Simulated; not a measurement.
## CaS: single-point calculation

The run: single-point calculation of CaS (Fm-3m, 2 atoms in the cell). Method and program: DFT PBE, scalar-relativistic, plane waves, PAW, no spin polarisation.

The structure derives from an entry of the Crystallography Open Database. Figures and captions count atoms from 1; the log counts them from 0 in places.

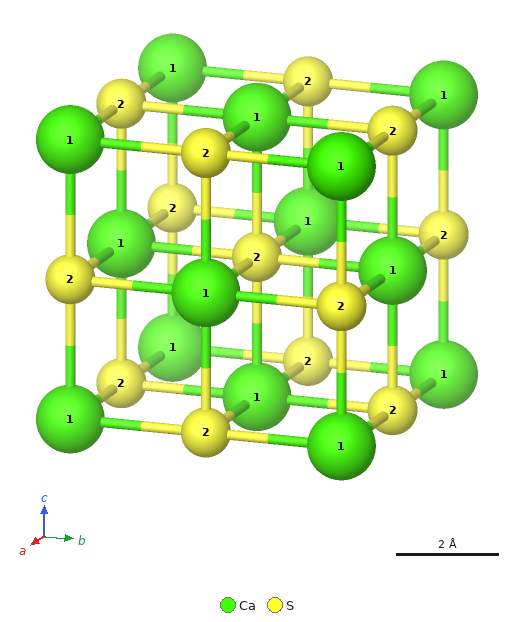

*The structure as given in the input (ball-and-stick view of the cell 4 times as large as that of the calculation, set on its symmetry axes, seen slightly off an axis; atoms are numbered from 1 in the order of the input).*

### Key numbers

| quantity | value |
| --- | --- |
| outcome | converged |
| space group (tolerance 0.01 Å) | Fm-3m (225) |
| electrons treated | 16 |
| free energy | −2723.2621 eV |
| Fermi energy | 7.067 eV |
| gap on the k-point mesh | 2.38 eV |
| gap on the band path | 2.38 eV |
| pressure | −0.01 GPa |
| largest force (length of the vector) | under 0.001 eV/Å |
| hardware | 1 thread of Arm Neoverse V1, 24 GiB of memory available, shared host |
| wall time | 11 s |
| peak memory | 0.3 GiB |

### The input
```yaml
crystal:
  lattice:
    - [0.0, 2.8560320322, 2.8560320322]
    - [2.8560320322, 0.0, 2.8560320322]
    - [2.8560320322, 2.8560320322, 0.0]
  atoms:
    - { symbol: Ca, position: [0.0, 0.0, 0.0] }
    - { symbol: S, position: [0.5, 0.5, 0.5] }
basis:
  ecutwfc: 420
kpoints:
  mp_grid: { grid: [8, 8, 8] }
  band_path:
    path:
      - [[0.0, 0.0, 0.0], [0.5, 0.0, 0.5], [0.625, 0.25, 0.625]]
      - [[0.375, 0.375, 0.75], [0.0, 0.0, 0.0], [0.5, 0.5, 0.5], [0.5, 0.25, 0.75], [0.5, 0.0, 0.5]]
    npoints: 14
hamiltonian:
  xc: pbe
scf:
  occupations: { method: gaussian, width: 0.02 }
  n_extra_bands: 6
output:
  forces: true
  stress: true
  eigenvalues: true
  populations: true
  dos: { projected: true, de: 0.02, nscf_kmesh: { grid: [12, 12, 12] } }
  bader: true
  write_density: true
  write_potential: true
  elf: true
  volumetric_format: npy
```

Run as:
```bash
dft run input.yaml --threads 1 --pin off --max-ram 2560MiB --backend cpu --events-out ev --progress --plain --runs-dir out
```

### The program's output
```
scf.n_extra_bands = 6 over 8 filled bands (N_el = 16.0): the run solves 14 bands
Engine: dft, aarch64-unknown-linux-gnu
Pseudopotentials: kind: paw
Pseudopotential: Ca, paw, valence charge 10, recommended cutoff 420 eV (normal), Ca.paw
Pseudopotential: S, paw, valence charge 6, recommended cutoff 420 eV (normal), S.paw
Functional definition: PBE
  parameter kappa = 0.804
  parameter beta = 0.06672455060314922
  exchange = pbe_x(kappa = kappa, mu = beta*pi^2/3)
  correlation = pbe_c(beta = beta)
Crystal: 2 atoms, lattice volume = 46.593 Å³
Basis set: ecut = 420 eV, 941 PW (Γ), exchange–correlation on 54×54×54 points (8 copies of the dense FFT grid, shifted against one another)
Bands: 14, of which v1, the nominal top of the filled ones, is band 8 counted from 1 (7 counted from 0)
Symmetry: 48 space group operations
Space group: Fm-3m (ITA 225), of the structure as read, at distance tolerance 3.6e-5 Å
k-points: 29 of 512
Non-local potential: Ca, projectors of the file, l = 0: 3, l = 1: 2, l = 2: 2
Non-local potential: S, projectors of the file, l = 0: 2, l = 1: 2, l = 2: 2
PAW form: soft (Blöchl's): semilocal exchange-correlation on the pseudo side does not see the compensation charge
PAW one-centre angular grid: Ca, 110 points (default); XC on 64 Gauss nodes
PAW one-centre angular grid: S, 110 points (default); XC on 64 Gauss nodes
Initial density: superposition of atomic densities (neutral atoms: chi_scale 0, normalization atom), corrected by the library's trained network
Initial wavefunctions: pseudopotential atomic-orbital guess
Functional: x = pbe(κ = 0.804, μ = 0.2195149727645171), c = pbe(β = 0.06672455060314922)
SCF iter   1: F=—  HF=-2723.262133 eV  |F-HF|=—  |Δ(HF+E_count)|=         —  Δρ=4.14e-4  dr2=6.20e-5  ethr=1.77e-3  ⟨swp⟩=7.4  Hψ=2779  notcnv=0  defer=1
preconditioner: auto → none  [insulator: Δε(μ)=2.376 eV  Ē_g=9.792 eV  σ=0.020 eV  W_gap=1.00  n_scr=14 (ndim 8)  ℏωp=15.4 eV  f_vac=0.000  D(μ)=0.00/eV (n_scr^D=0)  ε∞_Penn≈3.5]
SCF iter   2: F=—  HF=-2723.262103 eV  |F-HF|=—  |Δ(HF+E_count)|=   3.06e-5  Δρ=4.61e-4  dr2=1.84e-4  ethr=3.88e-7  ⟨swp⟩=3.0  Hψ=1001  notcnv=0  defer=17
SCF iter   3: F=—  HF=-2723.262064 eV  |F-HF|=—  |Δ(HF+E_count)|=   3.83e-5  Δρ=2.05e-4  dr2=3.28e-5  ethr=3.88e-7  ⟨swp⟩=2.1  Hψ=484  notcnv=0  defer=17
SCF iter   4: F=—  HF=-2723.262075 eV  |F-HF|=—  |Δ(HF+E_count)|=   1.03e-5  Δρ=3.56e-5  dr2=6.27e-7  ethr=2.05e-7  ⟨swp⟩=2.9  Hψ=572  notcnv=0  defer=17
SCF iter   5: F=—  HF=-2723.262075 eV  |F-HF|=—  |Δ(HF+E_count)|=   6.68e-7  Δρ=1.96e-5  dr2=3.08e-7  ethr=3.92e-9  ⟨swp⟩=2.9  Hψ=620  notcnv=0  defer=17
SCF iter   6: F=-2723.262075 eV  HF=-2723.262075 eV  |F-HF|=6.84e-8  |Δ(HF+E_count)|=   6.71e-8  Δρ=9.76e-6  dr2=8.11e-8  ethr=6.25e-10  ⟨swp⟩=9.5  Hψ=2512  notcnv=0
SCF 1 converged in 6 iterations: F = -2723.262075 eV  dr2 = 8.11e-8
  greatest PAW one-centre occupation: 0.995 electrons in one spin orbital (limit 2), on the Ca atom at site 0 (counted from 0), in its partial waves of l = 0
NSCF: frozen V_eff on 86 k-points
NSCF: frozen V_eff on 72 k-points
SCF converged after 6 iterations
Free energy (F): -2723.262075 eV
Harris-Foulkes:  -2723.262075 eV  (|F-HF|=6.84e-8)
Internal energy: -2723.262075 eV  (E = F + TS)
E sigma→0 (E₀):  -2723.262075 eV
Fermi energy:    7.067427 eV
--- Per-component energies (eV) ---
  E_band       = -136.211500
  E_kinetic    = 386.287577
  E_local      = -827.653137  (includes V_loc(G=0)·N_el)
  E_nonlocal   = 91.643600
  E_hartree    = 271.836680
  E_xc         = -235.947688
  E_vxc        = -260.720677  (∫ρ·V_xc dr)
  E_paw        = -1458.653275  (= ΣΔE_a)
  E_vpaw       = -69.444656  (= ΣTr[D̂ρ^β])
  E_aug_tail   = -0.000004  (compensation charges beyond the density's cutoff)
  E_ewald      = -950.775829
  E_smearing   = -0.000000  (= −TS)
  E_closure    = 0.000000  (closes the sum)
  Σ components = -2723.262075   (vs F -2723.262075, Δ=0.00e0)
--- Forces (eV/Å), atoms counted from 1 ---
  atom   1  Ca    -0.00000000     0.00000000     0.00000000
  atom   2  S      0.00000000     0.00000000    -0.00000000
  max |Σ_I F_I| component: 8.35e-30 eV/Å
--- Stress (GPa, compression-positive) ---
       -0.008281      -0.000000      -0.000000
        0.000000      -0.008281      -0.000000
        0.000000       0.000000      -0.008281
  P = ⅓ Tr σ = -0.0083 GPa (-0.083 kbar)
--- Band table (eV; the first three rows and the last of 29) ---
  k-point 0: bands = ["-33.3660", "-14.3435", "-14.3435", "-14.3435", "-5.4141", "5.8763", "5.8763", "5.8763", "9.9748", "10.0415", "10.0415", "10.0415", "10.6221", "10.6221"]
  k-point 1: bands = ["-33.3644", "-14.3675", "-14.3453", "-14.3453", "-5.3094", "5.2234", "5.6567", "5.6567", "10.0271", "10.2663", "10.2663", "10.7492", "11.0219", "11.0219"]
  k-point 2: bands = ["-33.3606", "-14.4244", "-14.3498", "-14.3498", "-5.0437", "4.0734", "5.2226", "5.2226", "10.1523", "10.8366", "10.8366", "12.0191", "12.0191", "12.0814"]
  k-point 28: bands = ["-33.3518", "-14.4253", "-14.4253", "-14.3995", "-4.6901", "4.1142", "4.1142", "4.3494", "10.6906", "10.6906", "11.8401", "12.2581", "12.6314", "15.1127"]
--- Löwdin populations: 2 sites ---
  site symbol       q [e]
     0     Ca      8.4349
     1      S      7.2917
  spilling = 0.017087 (of n_electrons = 16.000000)
--- Bader charges: 2 sites ---
  site symbol  charge [e]  shift [e]
     0     Ca      1.4739     0.0002
     1      S     -1.4739     0.0002
  estimated error of the sums over rays = 2.1e-4 e
```

### File bader_charges.tsv
```
# site	symbol	x_ang	y_ang	z_ang	partial_charge_e	electrons	volume_ang3	relative_density_drop	shared_charge_e	partial_wave_shift_e
# quadrature_error_electrons = 2.1e-4
0	Ca	0.0000	0.0000	0.0000	1.47388	18.52612	13.61	-	1.47388	0.00025
1	S	2.8560	2.8560	2.8560	-1.47388	17.47388	32.98	-	-1.47388	0.00025
```

### File populations.tsv
```
# site	symbol	l	j	q
# orbitals = lowdin
# n_electrons = 16.000000
# spilling = 0.017087
0	Ca	0_3S	-	1.991097
0	Ca	0_4S	-	0.448930
0	Ca	1_3P	-	5.994859
1	S	0_3S	-	1.837758
1	S	1_3P	-	5.453964
```

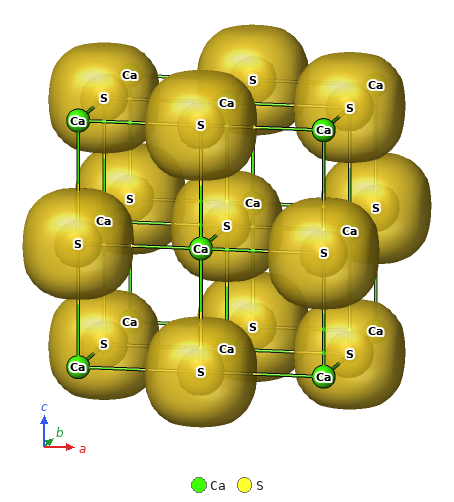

*Isosurface of the ELF at 0.7 (yellow), seen slightly off an axis. Core shells and regions of very low density are left out. Sticks mark near contacts. The outline is the cell set on symmetry axes.*

Values along some short contacts: In a PAW calculation such maps are meaningful between the atoms, not at the nuclei.

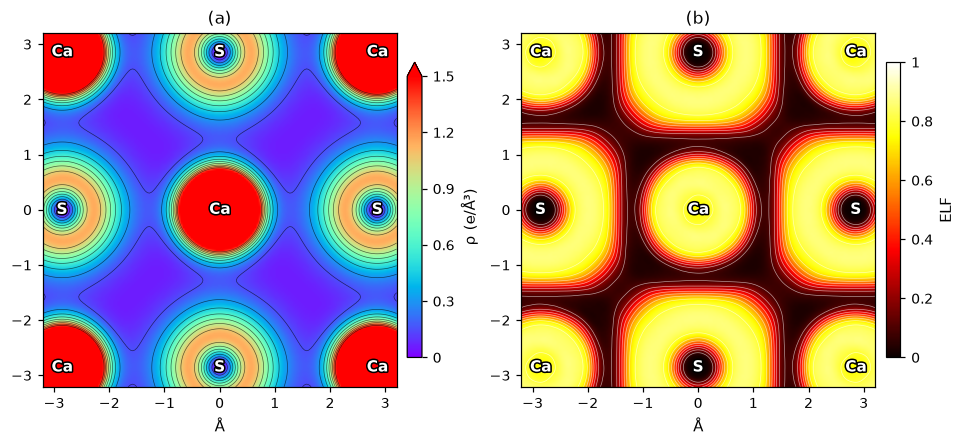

*(a) valence charge density (pseudo); (b) electron localisation function on the (001) plane of the conventional cell.*

Atoms in the plane: Ca and S. Ca–S (2.86 Å): ρ at the midpoint is about 0.19 e/Å³, with its minimum of 0.17 e/Å³ about 1.3 Å from Ca; the ELF is about 0.30 at the midpoint (a largely ionic contact). Away from the nuclei the density in this plane falls to 0.05 e/Å³ at its lowest. The strong features right at Ca lie inside the PAW spheres (semicore, d or f shells) and say nothing about bonding.

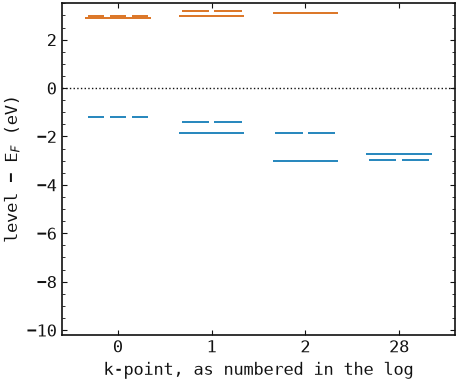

*Kohn–Sham levels near the Fermi level (dotted) at the few k-points that the log prints; levels within 0.02 eV of each other stand side by side.*

Among these points the highest filled and lowest empty levels are 4.10 eV apart; the gap on the full mesh, 2.38 eV, has an edge at a point that isn't printed.

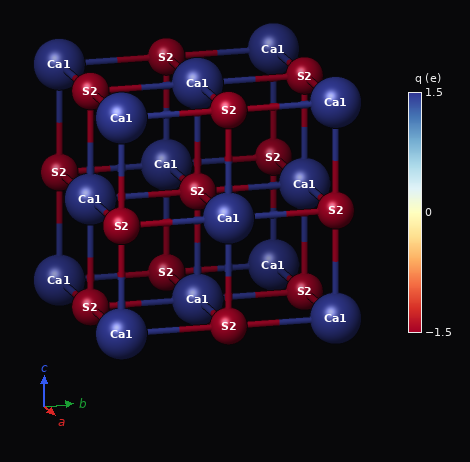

*Bader charges, as the colour of each atom (ball-and-stick view of the cell 4 times as large as that of the calculation, set on its symmetry axes, seen slightly off an axis; atoms are numbered from 1 in the order of the input).*

By element: Ca +1.47 and S −1.47 e.
